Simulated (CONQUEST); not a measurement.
**CdO: 7 runs along one coordinate**

System: CdO (Fm-3m, 4 atoms in the cell).
Method: Kohn-Sham DFT of a periodic cell, LDA, PseudoDojo NC LDA, no spin polarisation (CONQUEST 1.3).

The 7 runs differ only in the geometry, by an even scaling of the cell at fixed fractional positions. The structure derives from an entry of the Crystallography Open Database.

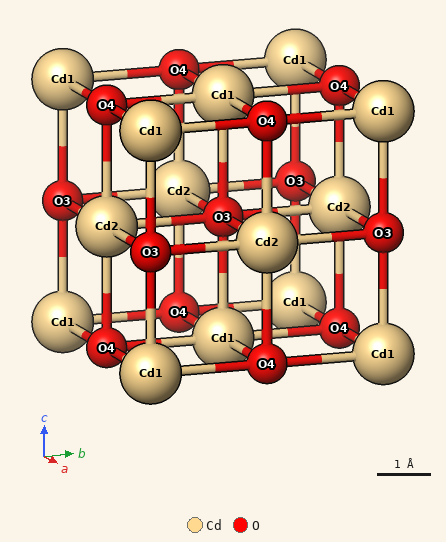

Figure 1. The structure of run 4 (ball-and-stick view of the cell 2 times as large as that of the calculation, set on its symmetry axes, seen slightly off an axis; atoms are numbered from 1 in the order of the input).

## Input of run 4
```
IO.Title CdO
IO.Coordinates coords.dat
IO.FractionalAtomicCoords T
IO.Iprint 2
IO.Iprint_init 1
General.NumberOfSpecies 2
General.PseudopotentialType hamann
AtomMove.TypeOfRun static
AtomMove.FullStress T
Grid.PointsAlongX 36
Grid.PointsAlongY 36
Grid.PointsAlongZ 60
DM.SolutionMethod diagon
Diag.MPMesh T
Diag.GammaCentred T
Diag.MPMeshX 8
Diag.MPMeshY 8
Diag.MPMeshZ 6
Diag.kT 0.00183747
minE.SCTolerance 1e-6
SC.MaxIters 100
IO.AtomChargeOutput T
%block ChemicalSpeciesLabel
1 112.410 Cd
2 16.000 O
%endblock
```

Command:
```bash
Conquest
```

Lattice vectors (Å) and fractional positions of run 4:
```
   3.322695    0.000000    0.000000
   0.000000    3.322695    0.000000
   0.000000    0.000000    4.699000
Cd  0.000000  0.000000  0.000000
Cd  0.500000  0.500000  0.500000
O   0.000000  0.000000  0.500000
O   0.500000  0.500000  0.000000
```

Run 3 has the same physical settings and fractional positions; its lattice vectors (Å) are:
```
   3.300394    0.000000    0.000000
   0.000000    3.300394    0.000000
   0.000000    0.000000    4.667462
```

## Results, with one run withheld

| run | volume per atom (Å³) | free energy per atom, from the lowest run given (meV) | pressure (GPa) |
| --- | --- | --- | --- |
| 1 | 12.191 | 7.26 | 6.52 |
| 2 | 12.451 | 0.00 | 2.62 |
| 3 | 12.710 | ? | ? |
| 4 | 12.970 | 2.48 | −3.80 |
| 5 | 13.229 | 10.49 | −6.22 |
| 6 | 13.488 | 22.74 | −8.58 |
| 7 | 13.748 | 38.11 | −10.47 |

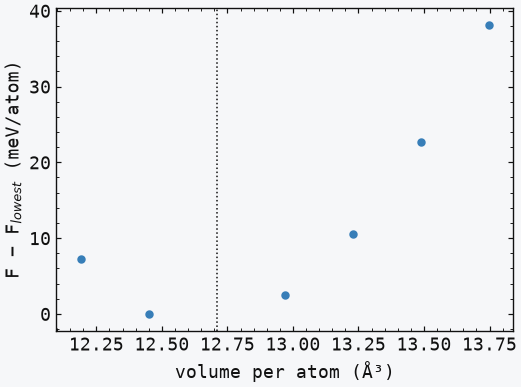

Figure 2. Free energy per atom of the runs given; the dotted line marks run 3.

Fit the runs given and predict run 3.

A cubic polynomial in V^(−2/3) (the Birch–Murnaghan form), fitted to the 6 runs given, misses them by at most 0.12 meV per atom. With x = V^(−2/3) − 0.18093 Å⁻², it reads F = 2.9899 − 2694.9 x + 3.9698e+05 x² + 1.9193e+06 x³ (meV per atom). At run 3 it gives −1.35 meV per atom, and the run itself gives −1.63. The slope of the fit gives a pressure −dF/dV of −0.81 GPa there, and the run prints −0.87 GPa. The two needn't agree exactly: the fit is approximate, and the printed stress carries an error of its own. The fit has its minimum at 12.645 Å³ per atom, where V d²F/dV² gives 159 GPa: the bulk modulus at this level, since symmetry fixes the shape and the positions.

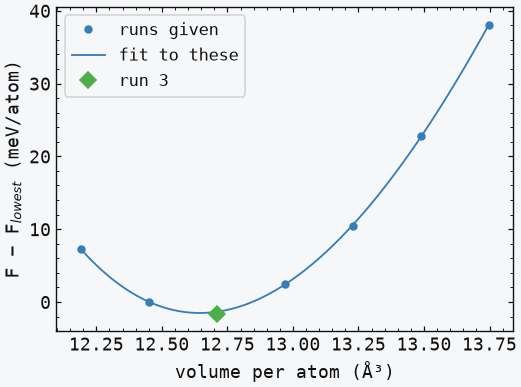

Figure 3. The fit and the withheld run.

## Some lines of the output (run 3)
```
[...]
          DFT Total Energy                 :      -383.452006509004264 Ha
          Free Energy (E-TS)               :      -383.555517314057113 Ha
          DFT Total Energy                 :      -383.553222816691232 Ha
          Free Energy (E-TS)               :      -383.554093387775879 Ha
          DFT Total Energy                 :      -383.553928049730700 Ha
          Free Energy (E-TS)               :      -383.554045001893314 Ha
          DFT Total Energy                 :      -383.553996467908007 Ha
          Free Energy (E-TS)               :      -383.554045059819487 Ha
          DFT Total Energy                 :      -383.553997323455292 Ha
          Free Energy (E-TS)               :      -383.554044886179099 Ha
          DFT Total Energy                 :      -383.553997410399916 Ha
      | Free Energy as E-TS      =      -383.554044886179099 Ha
      |* DFT total energy        =      -383.553997410399916 Ha
    force: Average pressure:     -0.87197481 GPa
```

Notes: With a small basis of atomic orbitals these values can differ much from converged plane-wave results.

Timing: 7 timed runs behind this (LDA equation of state) took 70 to 84 s of wall time each (median 81 s), on one thread of Intel Xeon Platinum 8488C (Sapphire Rapids). The hosts were shared, so the times are rough.
